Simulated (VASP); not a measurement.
# Single-point calculation, with input and output: GaAs (part 2 of 3)

Continued. System: GaAs (F-43m, 54 atoms in the cell). Method: Kohn-Sham DFT of a periodic cell, LDA, VASP PAW LDA potentials, recommended, no spin polarisation (VASP 6.6.1); cutoff 650 eV, 2×2×2 k-mesh, Gaussian smearing of 0.05 eV. The structure derives from an entry of the Crystallography Open Database. It belongs to a series of runs on one base structure; here: grid = ENCUT=650 dk=0.35 cell=3x3x3 ISMEAR=0 SIGMA=0.05 LREAL=Auto EDIFF=1e-07.

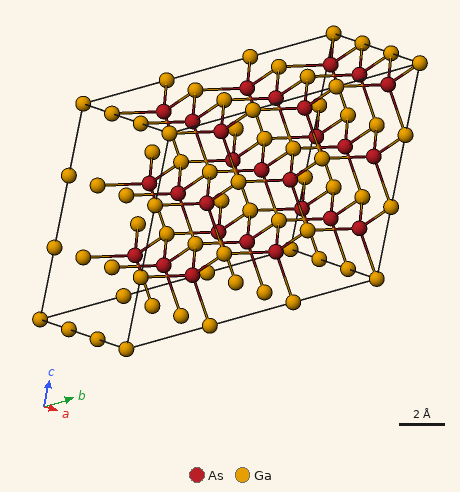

Figure 1. The input geometry (ball-and-stick view of the cell of the calculation, seen slightly off an axis).

### Parts of OUTCAR, continued
```
 k-point     1 :       0.0000    0.0000    0.0000
  band No.  band energies     occupation
      1     -11.2214      2.00000
      2     -11.2214      2.00000
      3     -11.2214      2.00000
      4     -11.2214      2.00000
      5     -11.2214      2.00000
      6     -11.2214      2.00000
      7     -11.2214      2.00000
      8     -11.2214      2.00000
      9     -11.2214      2.00000
     10     -11.2214      2.00000
     11     -11.2214      2.00000
     12     -11.2214      2.00000
     13     -11.2174      2.00000
     14     -11.2174      2.00000
     15     -11.2174      2.00000
     16     -11.2174      2.00000
     17     -11.2174      2.00000
     18     -11.2174      2.00000
     19     -11.1909      2.00000
     20     -11.1909      2.00000
     21     -11.1909      2.00000
     22     -11.1909      2.00000
     23     -11.1909      2.00000
     24     -11.1909      2.00000
     25     -11.1909      2.00000
     26     -11.1909      2.00000
     27     -11.1319      2.00000
     28     -11.1319      2.00000
     29     -11.1319      2.00000
     30     -11.1164      2.00000
     31     -11.1164      2.00000
     32     -11.1164      2.00000
     33     -11.1164      2.00000
     34     -11.1164      2.00000
     35     -11.1164      2.00000
     36     -11.1164      2.00000
     37     -11.1164      2.00000
     38     -11.1164      2.00000
     39     -11.1164      2.00000
     40     -11.1164      2.00000
     41     -11.1164      2.00000
     42     -11.1164      2.00000
     43     -11.1164      2.00000
     44     -11.1164      2.00000
     45     -11.1164      2.00000
     46     -11.1025      2.00000
     47     -11.1025      2.00000
     48     -11.1025      2.00000
     49     -11.1025      2.00000
     50     -11.1025      2.00000
     51     -11.1025      2.00000
     52     -11.1025      2.00000
     53     -11.1025      2.00000
     54     -11.1025      2.00000
     55     -11.1025      2.00000
     56     -11.1025      2.00000
     57     -11.1025      2.00000
     58     -11.0961      2.00000
     59     -11.0961      2.00000
     60     -11.0961      2.00000
     61     -11.0961      2.00000
     62     -11.0961      2.00000
     63     -11.0961      2.00000
     64     -11.0961      2.00000
     65     -11.0961      2.00000
     66     -11.0961      2.00000
     67     -11.0961      2.00000
     68     -11.0961      2.00000
     69     -11.0961      2.00000
     70     -11.0952      2.00000
     71     -11.0952      2.00000
     72     -11.0952      2.00000
     73     -11.0952      2.00000
     74     -11.0952      2.00000
     75     -11.0952      2.00000
     76     -11.0952      2.00000
     77     -11.0952      2.00000
     78     -11.0952      2.00000
     79     -11.0952      2.00000
     80     -11.0952      2.00000
     81     -11.0952      2.00000
     82     -11.0723      2.00000
     83     -11.0723      2.00000
     84     -11.0723      2.00000
     85     -11.0723      2.00000
     86     -11.0723      2.00000
     87     -11.0723      2.00000
     88     -11.0623      2.00000
     89     -11.0623      2.00000
     90     -11.0623      2.00000
     91     -11.0623      2.00000
     92     -11.0623      2.00000
     93     -11.0623      2.00000
     94     -11.0623      2.00000
     95     -11.0623      2.00000
     96     -11.0623      2.00000
     97     -11.0623      2.00000
     98     -11.0623      2.00000
     99     -11.0623      2.00000
    100     -11.0541      2.00000
    101     -11.0541      2.00000
    102     -11.0526      2.00000
    103     -11.0526      2.00000
    104     -11.0526      2.00000
    105     -11.0526      2.00000
    106     -11.0526      2.00000
    107     -11.0526      2.00000
    108     -11.0526      2.00000
    109     -11.0526      2.00000
    110     -11.0526      2.00000
    111     -11.0526      2.00000
    112     -11.0526      2.00000
    113     -11.0526      2.00000
    114     -11.0526      2.00000
    115     -11.0526      2.00000
    116     -11.0526      2.00000
    117     -11.0526      2.00000
    118     -11.0510      2.00000
    119     -11.0510      2.00000
    120     -11.0510      2.00000
    121     -11.0510      2.00000
    122     -11.0510      2.00000
    123     -11.0510      2.00000
    124     -11.0510      2.00000
    125     -11.0510      2.00000
    126     -11.0510      2.00000
    127     -11.0510      2.00000
    128     -11.0510      2.00000
    129     -11.0510      2.00000
    130     -11.0447      2.00000
    131     -11.0447      2.00000
    132     -11.0447      2.00000
    133     -11.0447      2.00000
    134     -11.0447      2.00000
    135     -11.0447      2.00000
    136      -8.9552      2.00000
    137      -7.8086      2.00000
    138      -7.8086      2.00000
    139      -7.8086      2.00000
    140      -7.8086      2.00000
    141      -7.8086      2.00000
    142      -7.8086      2.00000
    143      -7.8086      2.00000
    144      -7.8086      2.00000
    145      -7.3972      2.00000
    146      -7.3972      2.00000
    147      -7.3972      2.00000
    148      -7.3972      2.00000
    149      -7.3972      2.00000
    150      -7.3972      2.00000
    151      -6.6395      2.00000
    152      -6.6395      2.00000
    153      -6.6395      2.00000
    154      -6.6395      2.00000
    155      -6.6395      2.00000
    156      -6.6395      2.00000
    157      -6.6395      2.00000
    158      -6.6395      2.00000
    159      -6.6395      2.00000
    160      -6.6395      2.00000
    161      -6.6395      2.00000
    162      -6.6395      2.00000
    163      -2.7070      2.00000
    164      -2.7070      2.00000
    165      -2.7070      2.00000
    166      -2.7070      2.00000
    167      -2.7070      2.00000
    168      -2.7070      2.00000
    169      -2.7070      2.00000
    170      -2.7070      2.00000
    171      -2.7070      2.00000
    172      -2.7070      2.00000
    173      -2.7070      2.00000
    174      -2.7070      2.00000
    175      -1.6254      2.00000
    176      -1.6254      2.00000
    177      -1.6254      2.00000
    178      -1.6254      2.00000
    179      -1.6254      2.00000
    180      -1.6254      2.00000
    181      -1.6254      2.00000
    182      -1.6254      2.00000
    183      -1.6070      2.00000
    184      -1.6070      2.00000
    185      -1.6070      2.00000
    186      -1.6070      2.00000
    187      -1.6070      2.00000
    188      -1.6070      2.00000
    189      -0.1976      2.00000
    190      -0.1976      2.00000
    191      -0.1976      2.00000
    192      -0.1976      2.00000
    193      -0.1976      2.00000
    194      -0.1976      2.00000
    195      -0.1976      2.00000
    196      -0.1976      2.00000
    197      -0.1976      2.00000
    198      -0.1976      2.00000
    199      -0.1976      2.00000
    200      -0.1976      2.00000
    201       1.5708      2.00000
    202       1.5708      2.00000
    203       1.5708      2.00000
    204       1.5708      2.00000
    205       1.5708      2.00000
    206       1.5708      2.00000
    207       1.5708      2.00000
    208       1.5708      2.00000
    209       1.5708      2.00000
    210       1.5708      2.00000
    211       1.5708      2.00000
    212       1.5708      2.00000
    213       1.8427      2.00000
    214       1.8427      2.00000
    215       1.8427      2.00000
    216       1.8427      2.00000
    217       1.8427      2.00000
    218       1.8427      2.00000
    219       1.8427      2.00000
    220       1.8428      2.00000
    221       1.8428      2.00000
    222       1.8428      2.00000
    223       1.8428      2.00000
    224       1.8428      2.00000
    225       2.8779      2.00000
    226       2.8779      2.00000
    227       2.8779      2.00000
    228       2.8779      2.00000
    229       2.8779      2.00000
    230       2.8779      2.00000
    231       2.8779      2.00000
    232       2.8779      2.00000
    233       2.8779      2.00000
    234       2.8779      2.00000
    235       2.8779      2.00000
    236       2.8779      2.00000
    237       2.8779      2.00000
    238       2.8779      2.00000
    239       2.8779      2.00000
    240       2.8779      2.00000
    241       3.8106      2.00000
    242       3.8106      2.00000
    243       3.8106      2.00000
    244       4.1382      0.00001
    245       4.8865      0.00000
    246       4.8865      0.00000
    247       4.8865      0.00000
    248       4.8865      0.00000
    249       4.8865      0.00000
    250       4.8869      0.00000
    251       4.8871      0.00000
    252       4.9026      0.00000
    253       5.2675      0.00000
    254       5.2675      0.00000
    255       5.2677      0.00000

 k-point     2 :       0.5000    0.0000    0.0000
  band No.  band energies     occupation
      1     -11.2289      2.00000
      2     -11.2289      2.00000
      3     -11.2289      2.00000
      4     -11.2289      2.00000
      5     -11.2289      2.00000
      6     -11.2289      2.00000
      7     -11.2211      2.00000
      8     -11.2211      2.00000
      9     -11.2211      2.00000
     10     -11.2211      2.00000
     11     -11.2211      2.00000
     12     -11.2211      2.00000
     13     -11.2081      2.00000
     14     -11.2058      2.00000
     15     -11.2058      2.00000
     16     -11.2058      2.00000
     17     -11.2058      2.00000
     18     -11.2058      2.00000
     19     -11.2058      2.00000
     20     -11.1942      2.00000
     21     -11.1942      2.00000
     22     -11.1942      2.00000
     23     -11.1942      2.00000
     24     -11.1942      2.00000
     25     -11.1942      2.00000
     26     -11.1532      2.00000
     27     -11.1532      2.00000
     28     -11.1261      2.00000
     29     -11.1261      2.00000
     30     -11.1261      2.00000
     31     -11.1261      2.00000
     32     -11.1129      2.00000
     33     -11.1129      2.00000
     34     -11.1118      2.00000
     35     -11.1118      2.00000
     36     -11.1118      2.00000
     37     -11.1118      2.00000
     38     -11.1118      2.00000
     39     -11.1118      2.00000
     40     -11.1103      2.00000
     41     -11.1103      2.00000
     42     -11.1103      2.00000
     43     -11.1103      2.00000
     44     -11.1103      2.00000
     45     -11.1103      2.00000
     46     -11.1094      2.00000
     47     -11.1094      2.00000
     48     -11.1094      2.00000
     49     -11.1094      2.00000
     50     -11.1094      2.00000
     51     -11.1094      2.00000
     52     -11.1087      2.00000
     53     -11.1087      2.00000
     54     -11.1087      2.00000
     55     -11.1087      2.00000
     56     -11.1087      2.00000
     57     -11.1087      2.00000
     58     -11.1049      2.00000
     59     -11.1049      2.00000
     60     -11.1049      2.00000
     61     -11.1049      2.00000
     62     -11.1049      2.00000
     63     -11.1049      2.00000
     64     -11.0942      2.00000
     65     -11.0942      2.00000
     66     -11.0942      2.00000
     67     -11.0941      2.00000
     68     -11.0941      2.00000
     69     -11.0941      2.00000
     70     -11.0936      2.00000
     71     -11.0936      2.00000
     72     -11.0936      2.00000
     73     -11.0936      2.00000
     74     -11.0936      2.00000
     75     -11.0936      2.00000
     76     -11.0900      2.00000
     77     -11.0900      2.00000
     78     -11.0900      2.00000
     79     -11.0900      2.00000
     80     -11.0900      2.00000
     81     -11.0900      2.00000
     82     -11.0718      2.00000
     83     -11.0718      2.00000
     84     -11.0718      2.00000
     85     -11.0718      2.00000
     86     -11.0718      2.00000
     87     -11.0718      2.00000
     88     -11.0622      2.00000
     89     -11.0622      2.00000
     90     -11.0622      2.00000
     91     -11.0622      2.00000
     92     -11.0622      2.00000
     93     -11.0622      2.00000
     94     -11.0621      2.00000
     95     -11.0621      2.00000
     96     -11.0621      2.00000
     97     -11.0621      2.00000
     98     -11.0621      2.00000
     99     -11.0621      2.00000
    100     -11.0545      2.00000
    101     -11.0545      2.00000
    102     -11.0545      2.00000
    103     -11.0545      2.00000
    104     -11.0545      2.00000
    105     -11.0545      2.00000
    106     -11.0543      2.00000
    107     -11.0543      2.00000
    108     -11.0543      2.00000
    109     -11.0543      2.00000
    110     -11.0530      2.00000
    111     -11.0530      2.00000
    112     -11.0530      2.00000
    113     -11.0530      2.00000
    114     -11.0530      2.00000
    115     -11.0530      2.00000
    116     -11.0506      2.00000
    117     -11.0506      2.00000
    118     -11.0506      2.00000
    119     -11.0506      2.00000
    120     -11.0506      2.00000
    121     -11.0506      2.00000
    122     -11.0504      2.00000
    123     -11.0504      2.00000
    124     -11.0485      2.00000
    125     -11.0485      2.00000
    126     -11.0485      2.00000
    127     -11.0485      2.00000
    128     -11.0485      2.00000
    129     -11.0485      2.00000
    130     -11.0448      2.00000
    131     -11.0448      2.00000
    132     -11.0448      2.00000
    133     -11.0448      2.00000
    134     -11.0448      2.00000
    135     -11.0448      2.00000
    136      -8.6357      2.00000
    137      -8.6357      2.00000
    138      -7.8585      2.00000
    139      -7.8585      2.00000
    140      -7.8585      2.00000
    141      -7.8585      2.00000
    142      -7.8585      2.00000
    143      -7.8585      2.00000
    144      -7.2857      2.00000
    145      -7.2857      2.00000
    146      -7.2857      2.00000
    147      -7.2857      2.00000
    148      -7.2857      2.00000
    149      -7.2857      2.00000
    150      -7.1900      2.00000
    151      -6.7042      2.00000
    152      -6.7042      2.00000
    153      -6.7042      2.00000
    154      -6.7042      2.00000
    155      -6.7042      2.00000
    156      -6.7042      2.00000
    157      -6.6385      2.00000
    158      -6.6385      2.00000
    159      -6.6385      2.00000
    160      -6.6385      2.00000
    161      -6.6385      2.00000
    162      -6.6385      2.00000
    163      -2.8869      2.00000
    164      -2.7439      2.00000
    165      -2.7439      2.00000
    166      -2.7439      2.00000
    167      -2.7439      2.00000
    168      -2.7439      2.00000
    169      -2.7439      2.00000
    170      -2.6578      2.00000
    171      -2.6578      2.00000
    172      -2.6578      2.00000
    173      -2.6578      2.00000
    174      -2.6578      2.00000
    175      -2.6578      2.00000
    176      -2.2202      2.00000
    177      -2.2202      2.00000
    178      -2.2202      2.00000
    179      -2.2202      2.00000
    180      -2.2202      2.00000
    181      -2.2202      2.00000
    182      -0.9882      2.00000
    183      -0.9882      2.00000
    184      -0.9882      2.00000
    185      -0.9882      2.00000
    186      -0.9882      2.00000
    187      -0.9882      2.00000
    188       0.1142      2.00000
    189       0.1142      2.00000
    190       0.1142      2.00000
    191       0.1142      2.00000
    192       0.1142      2.00000
    193       0.1142      2.00000
    194       0.5070      2.00000
    195       0.5070      2.00000
    196       0.5070      2.00000
    197       0.5070      2.00000
    198       0.5070      2.00000
    199       0.5070      2.00000
    200       0.9398      2.00000
    201       0.9398      2.00000
    202       0.9398      2.00000
    203       0.9398      2.00000
    204       0.9398      2.00000
    205       0.9398      2.00000
    206       1.0376      2.00000
    207       1.0376      2.00000
    208       1.3307      2.00000
    209       1.3307      2.00000
    210       1.3307      2.00000
    211       1.3307      2.00000
    212       1.3307      2.00000
    213       1.3307      2.00000
    214       1.4174      2.00000
    215       1.4174      2.00000
    216       1.4174      2.00000
    217       1.4174      2.00000
    218       1.4174      2.00000
    219       1.4174      2.00000
    220       1.9217      2.00000
    221       1.9217      2.00000
    222       1.9217      2.00000
    223       1.9217      2.00000
    224       1.9217      2.00000
    225       1.9217      2.00000
    226       2.2300      2.00000
    227       2.2300      2.00000
    228       2.2300      2.00000
    229       2.2301      2.00000
    230       2.2301      2.00000
    231       2.2301      2.00000
    232       2.6018      2.00000
    233       2.6018      2.00000
    234       2.6018      2.00000
    235       2.6018      2.00000
    236       2.6018      2.00000
    237       2.6018      2.00000
    238       2.6626      2.00000
    239       2.6626      2.00000
    240       3.4263      2.00000
    241       3.4263      2.00000
    242       3.4263      2.00000
    243       3.4263      2.00000
    244       4.6677      0.00000
    245       5.3117      0.00000
    246       5.3127      0.00000
    247       5.5456      0.00000
    248       5.5456      0.00000
    249       5.5456      0.00000
    250       5.5457      0.00000
    251       5.5457      0.00000
    252       5.5460      0.00000
    253       6.1665      0.00000
    254       6.1666      0.00000
    255       6.1672      0.00000

 k-point     3 :       0.5000    0.5000    0.0000
  band No.  band energies     occupation
      1     -11.2395      2.00000
      2     -11.2300      2.00000
      3     -11.2300      2.00000
      4     -11.2300      2.00000
      5     -11.2300      2.00000
      6     -11.2139      2.00000
      7     -11.2139      2.00000
      8     -11.2139      2.00000
      9     -11.2139      2.00000
     10     -11.2139      2.00000
     11     -11.2139      2.00000
     12     -11.2139      2.00000
     13     -11.2139      2.00000
     14     -11.2123      2.00000
     15     -11.2123      2.00000
     16     -11.2123      2.00000
     17     -11.2123      2.00000
     18     -11.2123      2.00000
     19     -11.2123      2.00000
     20     -11.2123      2.00000
     21     -11.2123      2.00000
     22     -11.1789      2.00000
     23     -11.1789      2.00000
     24     -11.1789      2.00000
     25     -11.1789      2.00000
     26     -11.1649      2.00000
     27     -11.1649      2.00000
     28     -11.1202      2.00000
     29     -11.1202      2.00000
     30     -11.1202      2.00000
     31     -11.1202      2.00000
     32     -11.1193      2.00000
     33     -11.1193      2.00000
     34     -11.1193      2.00000
     35     -11.1193      2.00000
     36     -11.1162      2.00000
     37     -11.1162      2.00000
     38     -11.1162      2.00000
     39     -11.1162      2.00000
     40     -11.1089      2.00000
     41     -11.1089      2.00000
     42     -11.1089      2.00000
     43     -11.1089      2.00000
     44     -11.1089      2.00000
     45     -11.1089      2.00000
     46     -11.1089      2.00000
     47     -11.1089      2.00000
     48     -11.1054      2.00000
     49     -11.1054      2.00000
     50     -11.1054      2.00000
     51     -11.1054      2.00000
     52     -11.1054      2.00000
     53     -11.1054      2.00000
     54     -11.1054      2.00000
     55     -11.1054      2.00000
     56     -11.1048      2.00000
     57     -11.1048      2.00000
     58     -11.1048      2.00000
     59     -11.1048      2.00000
     60     -11.1048      2.00000
     61     -11.1048      2.00000
```

The LDA single point behind this (54 atoms in its input) took 4 MPI ranks of Intel Xeon Platinum 8488C (Sapphire Rapids). The command was `mpirun -np 4 vasp_std > vasp.out`.
